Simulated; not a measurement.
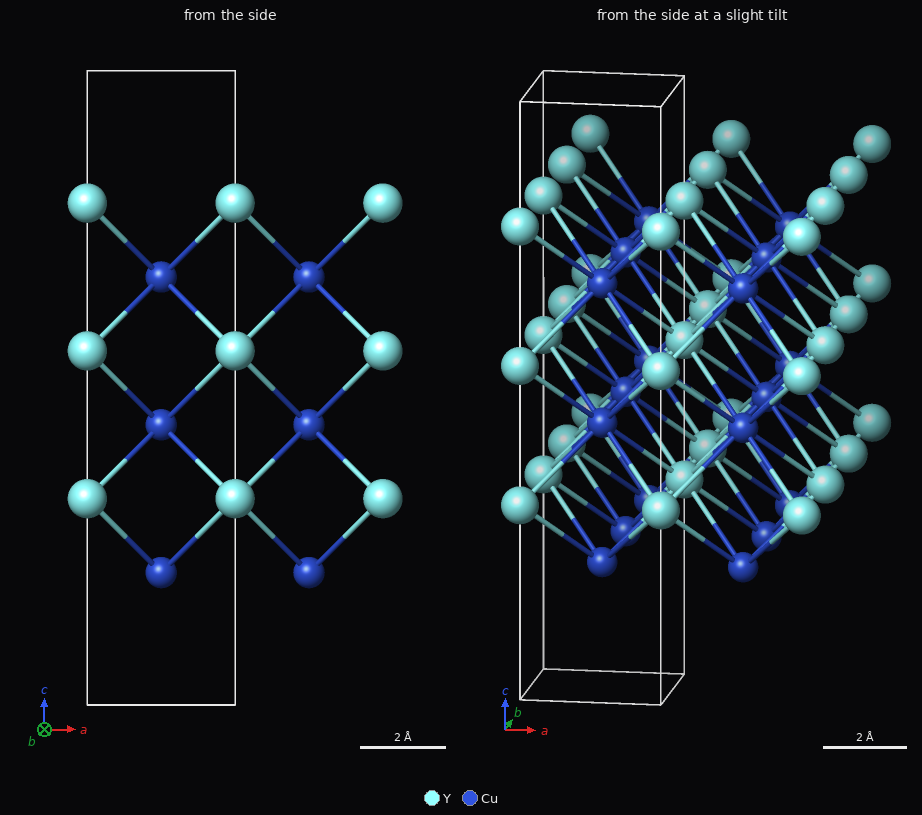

A ball-and-stick picture of a periodic slab, seen from the side and from the side at a slight tilt. The surface normal points up in side views; the box is the simulation cell. 2×3 cells are drawn in the plane, with atoms at the edges repeated.

The cell holds 3 Y, 3 Cu.

What is exposed at the top and at the bottom?

The top face ends in Y, the bottom face in Cu. The faces differ, so the slab can carry a dipole.

What is the slab's thickness, atom centre to atom centre?

About 9 Å from the lowest to the highest atom, with about 6 Å of vacuum to the next image.

Count the planes and say what each contains, starting at the top.

Six planes: Y / Cu / Y / Cu / Y / Cu.

Starting structure: a structure listed in the Materials Project. The crystal was then opened or pressed together across a cut. The program was used for an electronic-structure calculation on it.

Run time: the PBE single point behind this (6 atoms in its input) took 2.1 min (wall time) on 2 threads of Arm Neoverse V1, with a peak memory of 1.3 GiB. The host was shared with other jobs. The program was a development build.
